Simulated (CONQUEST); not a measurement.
## ZrIr: band-structure run

System: ZrIr (2 atoms in the cell).
Method: Kohn-Sham DFT of a periodic cell, LDA-VWN, PseudoDojo NC LDA, spin-polarised (CONQUEST 1.3).

The structure derives from an entry of the Crystallography Open Database. It belongs to a series of runs on one base structure; here: edges of the box strained at random at fixed volume.

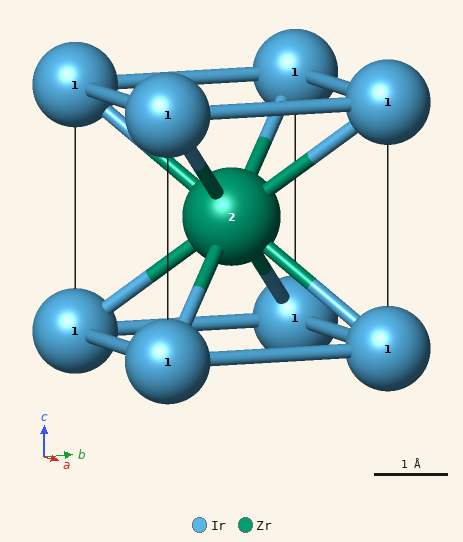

**Figure 1.** The structure as given in the input (ball-and-stick view of the cell of the calculation, seen slightly off an axis; atoms are numbered from 1 in the order of the input).

### Input
```
IO.Title ZrIr
IO.Coordinates coords.dat
IO.FractionalAtomicCoords T
IO.Iprint 2
IO.Iprint_init 1
General.NumberOfSpecies 2
General.PseudopotentialType hamann
General.FunctionalType -1007
General.DifferentFunctional T
AtomMove.TypeOfRun static
AtomMove.FullStress T
Grid.GridCutoff 80
DM.SolutionMethod diagon
Diag.MPMesh F
Diag.kT 0.00099223
minE.SCTolerance 1e-6
SC.MaxIters 100
Spin.SpinPolarised T
Spin.FixSpin F
SC.LinearMixingFactor 0.3
SC.MaxPulay 8
minE.SelfConsistent F
General.LoadRho T
Diag.KspaceLines T
Diag.NumKptLines 12
Diag.NumKpts 6
IO.writeDOS T
%block ChemicalSpeciesLabel
1 192.220 Ir
2 91.220 Zr
%endblock
%block Diag.KpointLines
0.000000 0.000000 0.000000
0.500000 0.000000 0.000000
0.500000 0.000000 0.000000
0.500000 0.500000 0.000000
0.500000 0.500000 0.000000
0.000000 0.500000 0.000000
0.000000 0.500000 0.000000
0.000000 0.000000 0.000000
0.000000 0.000000 0.000000
0.000000 0.000000 0.500000
0.000000 0.000000 0.500000
0.500000 0.000000 0.500000
0.500000 0.000000 0.500000
0.500000 0.500000 0.500000
0.500000 0.500000 0.500000
0.000000 0.500000 0.500000
0.000000 0.500000 0.500000
0.000000 0.000000 0.500000
0.000000 0.500000 0.000000
0.000000 0.500000 0.500000
0.500000 0.000000 0.500000
0.500000 0.000000 0.000000
0.500000 0.500000 0.000000
0.500000 0.500000 0.500000
%endblock
```

Hardware: 1 thread of AMD EPYC (Zen 5), 16 GiB of memory available, shared host.

Launched with:
```bash
Conquest (self-consistent run, then this one in the same folder)
```

### Output
```
Simulation cell dimensions:     6.1674 a0 x     6.1953 a0 x     6.4514 a0

      Atomic coordinates (a0)
         Atom         X         Y         Z  Species
            1    0.0000    0.0000    0.0000        1
            2    3.0837    3.0977    3.2257        2
    Using
        This calculation includes non-local pseudopotentials,
         with a maximum core radius of      8.21534024

    Job title: ZrIr
    Job to be run: static calculation

    Ground state search:
      Support functions represented with PAO basis
      1:1 PAO to SF mapping
      Spin-polarised electrons; population difference free
      Solving for the K matrix using diagonalisation
      Using Fermi-Dirac smearing

    Integration grid size:     32 x   32 x   32

    Integration grid spacing:  0.193 a0 x 0.194 a0 x 0.202 a0

    Number of species:  2
    --------------------------------------------------------
    |   #  mass (au)  Charge (e)  SF Rad (a0)  NSF  Label  |
    --------------------------------------------------------
    |   1    192.220      17.000        7.258   10  Ir     |
    |   2     91.220      12.000        8.468   10  Zr     |
    --------------------------------------------------------

    LibXC version:  6. 2. 2
    Using the LDA functional Slater exchange
    Using the LDA functional Vosko, Wilk & Nusair (VWN5)

           radial cut-off to be used is taken to be max PAO cut-off radius for this species:    7.043303

           greatest ang. mom. for making density from PAOs:  2

           radial cut-off to be used is taken to be max PAO cut-off radius for this species:    8.215340

           greatest ang. mom. for making density from PAOs:  2
    Minimum blocs/proc is      512. Maximum blocs/proc is      512
    set_atom_dens: In set_atomic_density, electrons (spin=1):      14.500000000000
    set_atom_dens: In set_atomic_density, electrons (spin=2):      14.500000000000
 matrix_size & matrix_size_padH =           20          20

    Screened ion int: energy:    -122.928190970142 Ha

          Harris-Foulkes Energy            :      -165.545940077584845 Ha
          GroundState Energy (E-(1/2)TS)   :      -165.546144666621473 Ha
          Free Energy (E-TS)               :      -165.546349255658100 Ha
          DFT Total Energy                 :      -165.146868871920162 Ha
          Total number of electrons        :        29.000034971518609
          Number of electrons spin up      :        14.500017485759304
          Number of electrons spin down    :        14.500017485759304
          Spin polarisation (NeUP - NeDN)  :         0.000000000000000
      | Number of electrons (u/d)=        14.500017       14.500017
      |* band energy as 2Tr[K.H] =       -34.309835446781989 Ha
      |  screened ion-ion energy =      -122.928190970141600 Ha
      |  Ha correction           =        -0.939960122215339 Ha
      |  XC correction           =        -7.367953538445922 Ha
      | GS Energy as E-(1/2)TS   =      -165.546144666621473 Ha
      | Free Energy as E-TS      =      -165.546349255658100 Ha
      |* Harris-Foulkes energy   =      -165.545940077584845 Ha
      |* DFT total energy        =      -165.146868871920162 Ha
      |  estimated accuracy      =        -0.399071205664683 Ha
    get_E_and_F: Change in energy during last step of electronic optimisation:  0.00000E+00

    BIBLIOGRAPHY: Please consider citing the following references in the conquest.bib file

    CONQUEST:         Bowler2002pt, Miyazaki2004, Nakata2020
    Basis:            Bowler2019
    DM:               Bowler:2006xr
    Pseudopotentials: Hamann2013, Bowler2019
    XC references from LibXC:
      P. A. M. Dirac.,  Math. Proc. Cambridge Philos. Soc. 26, 376 (1930)

    Warnings written to file Conquest_warnings; please check
```

### Summary

| quantity | value |
| --- | --- |
| outcome | converged |
| space group (tolerance 0.01 Å) | Pmmm (47) |
| electrons treated | 29 |
| Fermi energy of the self-consistent step | −5.383 eV |
| gap on the band path | 0.00 eV |
| net moment of the cell | 0.00 μB |
| wall time | 3 s |
| peak memory | 0.2 GiB |

Further notes kept with the run: read_and_write: Functional in input file differs to pseudopotential but proceeding: -1007 -1012. Points of doubt noted for this run: small atomic basis. Spin–orbit coupling is left out, which matters for Ir.
